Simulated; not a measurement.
CaP2Pd2: several calculations on one system

**1. Relaxation**

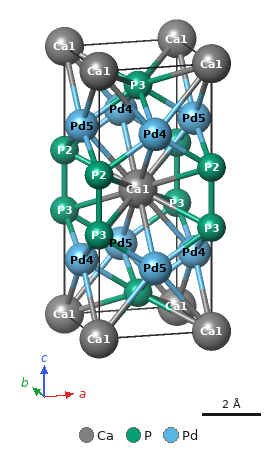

A crystal of CaP$_{2}$Pd$_{2}$ (set up in I4/mmm), before the relaxation. A ball-and-stick model of the conventional cell (2 times the calculation's cell), seen slightly off an axis. Lengths and directions refer to the drawn axes.

Case: volume × 0.94, shape and atoms relaxed.

Method: DFT PBE, scalar-relativistic, plane waves, PAW.

Input file:
```yaml
crystal:
  lattice:
    - [-2.0450834596, 2.0450834596, 4.7712238501]
    - [2.0450834596, -2.0450834596, 4.7712238501]
    - [2.0450834596, 2.0450834596, -4.7712238501]
  atoms:
    - { symbol: Ca, position: [0.0, 0.0, 0.0] }
    - { symbol: P, position: [0.6122658032, 0.6122658032, 0.0] }
    - { symbol: P, position: [0.3877341968, 0.3877341968, 0.0] }
    - { symbol: Pd, position: [0.75, 0.25, 0.5] }
    - { symbol: Pd, position: [0.25, 0.75, 0.5] }
basis:
  ecutwfc: 420
kpoints:
  mp_grid: { grid: [12, 12, 12] }
hamiltonian:
  xc: pbe
scf:
  occupations: { method: gaussian, width: 0.1 }
output:
  forces: true
  stress: true
  eigenvalues: true
relax:
  adjacent_minimum: "off"
  f_tol: 0.01
  max_steps: 30
  cell: { stress_tol: 0.1, fix: [volume] }
```

Run as
```bash
dft run input.yaml --threads 1 --pin off --max-ram 2560MiB --backend cpu --events-out ev --progress --plain --runs-dir out
```

### What does the optimiser find from here?

The largest moves relative to the cell, 0.007 Å, are those of P2 and P3. P3 goes along +c. Pd and Ca stay in place. The drawn cell changes at constant volume: a = b 4.090 → 4.081 Å (−0.2 %), c 9.542 → 9.588 Å (+0.5 %). Near-neighbour distances that change, for instance: Ca1–P2 3.084 → 3.077 Å, Ca1–Pd4 3.142 → 3.148 Å, P2–P3 2.143 → 2.138 Å. The space group stays I4/mmm (No. 139). Over 2 accepted moves (3 points after the start) the energy falls by 0.2 meV per atom. The largest force component goes from 0.086 to 0.0021 eV/Å. The pressure goes from 8.08 to 7.94 GPa. At 1 point the geometry stayed and the basis and grid were re-selected for the new cell (energy shift of less than 0.05 meV per atom at most each time).

**2. Relaxation**

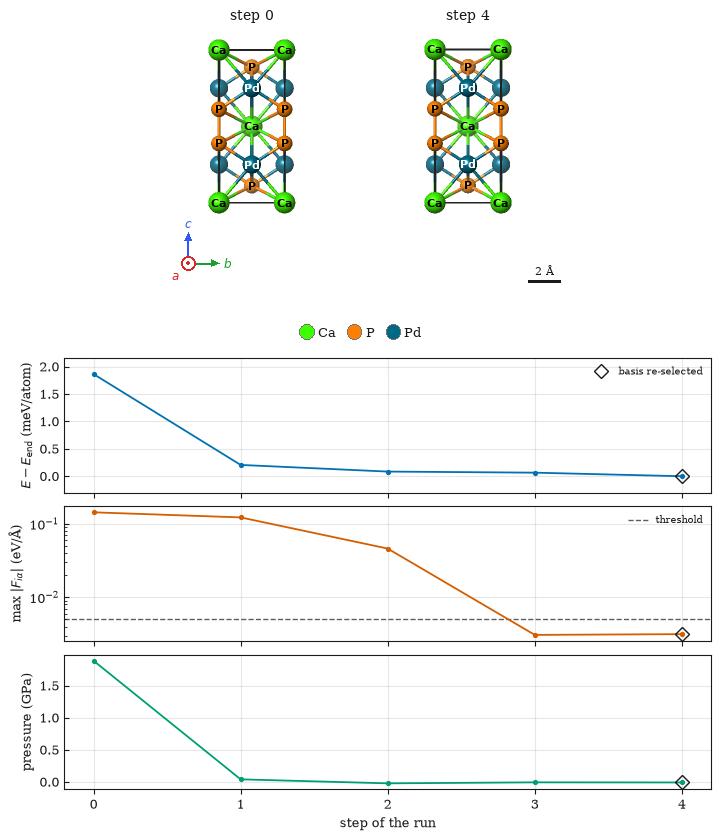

First and last geometry of a relaxation of solid CaP2Pd2 (set up in I4/mmm), with the history of the run. A ball-and-stick model of the conventional cell (2 times the calculation's cell), seen along the a axis. Lengths and directions refer to the drawn axes.

Computed with DFT PBE, scalar-relativistic, plane waves, PAW. (plane-wave cutoff 420 eV; k-point mesh 12 × 12 × 12; occupations gaussian; smearing width 0.1 eV; no spin polarisation; cell and atoms relaxed; force threshold 0.005 eV/Å; at most 80 steps)

Did the run converge, and what did it change?

Answer. It converged. The largest moves relative to the cell, 0.010 Å, are those of P atoms. Ca and Pd stay in place. The volume changes by +1.7 %, with a = b 4.155 → 4.184 Å (+0.7 %), c 9.671 → 9.703 Å (+0.3 %). Some distances before and after: P–P 2.164 → 2.191 Å, Ca–P 3.131 → 3.155 Å, Ca–Pd 3.188 → 3.203 Å, P–Pd 2.470 → 2.479 Å. The space group stays I4/mmm (No. 139). Over 3 accepted moves (4 points after the start) the energy falls by 1.9 meV per atom. The largest force component goes from 0.14 to 0.0032 eV/Å. Pressure: 1.89 GPa at the start and −0.01 GPa at the end. The SCF was repeated once at an unchanged geometry on a basis and grid sized afresh for the cell, which shifted the energy by 0.1 meV per atom at most. The run took 110 s on 1 thread of Intel(R) Xeon(R) Platinum 8488C (Sapphire Rapids), with other jobs on the host, peak memory 0.67 GiB.

**3. A change**

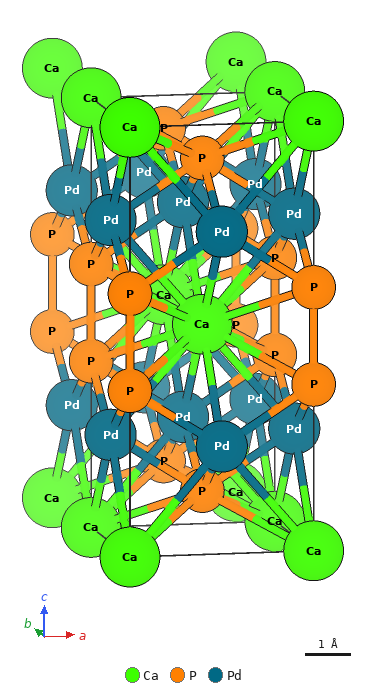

Reference structure: a crystal of CaP$_{2}$Pd$_{2}$ (set up in I4/mmm). The picture is a ball-and-stick view of the conventional cell (2 times the calculation's cell), repeated 1 × 2 × 1 with one cell outlined, seen slightly off an axis. Lengths and directions refer to the drawn axes.

Computed with DFT PBE, scalar-relativistic, plane waves, PAW. Set-up: plane-wave cutoff 420 eV; k-point mesh 12 × 12 × 12; occupations gaussian; smearing width 0.1 eV; no spin polarisation.

Change: The volume is changed by −12.0 %. The cell's shape and the atoms are relaxed at that volume.

Input
```yaml
crystal:
  lattice:
    - [-1.9904241684, 1.9904241684, 4.7153660346]
    - [1.9904241684, -1.9904241684, 4.7153660346]
    - [1.9904241684, 1.9904241684, -4.7153660346]
  atoms:
    - { symbol: Ca, position: [0.0, 0.0, 0.0] }
    - { symbol: P, position: [0.6107161872, 0.6107161872, 0.0] }
    - { symbol: P, position: [0.3892838128, 0.3892838128, 0.0] }
    - { symbol: Pd, position: [0.75, 0.25, 0.5] }
    - { symbol: Pd, position: [0.25, 0.75, 0.5] }
basis:
  ecutwfc: 420
kpoints:
  mp_grid: { grid: [12, 12, 12] }
hamiltonian:
  xc: pbe
scf:
  occupations: { method: gaussian, width: 0.1 }
output:
  forces: true
  stress: true
  eigenvalues: true
relax:
  adjacent_minimum: "off"
  f_tol: 0.01
  max_steps: 30
  cell: { stress_tol: 0.1, fix: [volume] }
```

Run as
```bash
dft run input.yaml --threads 1 --pin off --max-ram 2560MiB --backend cpu --events-out ev --progress --plain --runs-dir out
```

What does the calculation give for the changed structure?

Cell: a = b 4.184 → 3.969 Å (−5.1 %), c 9.703 → 9.487 Å (−2.2 %). Volume −12.0 %. The largest moves relative to the cell, 0.029 Å, are those of P2 and P3. P2 goes along −c. Ca and Pd stay in place. Near-neighbour distances before and after: Ca–P 3.155 → 2.994 Å, Ca–Pd 3.203 → 3.092 Å, P–P 2.191 → 2.085 Å, P–Pd 2.479 → 2.389 Å. The space group stays I4/mmm (No. 139). Energy change: +108 meV per atom. Pressure: 0.0 GPa before, 19.1 GPa after.

Drawn alike, the variant:

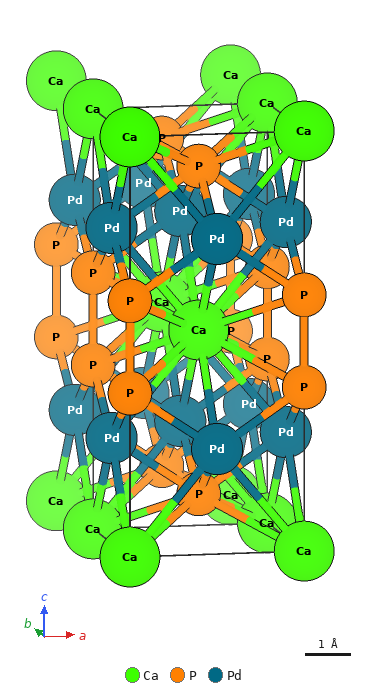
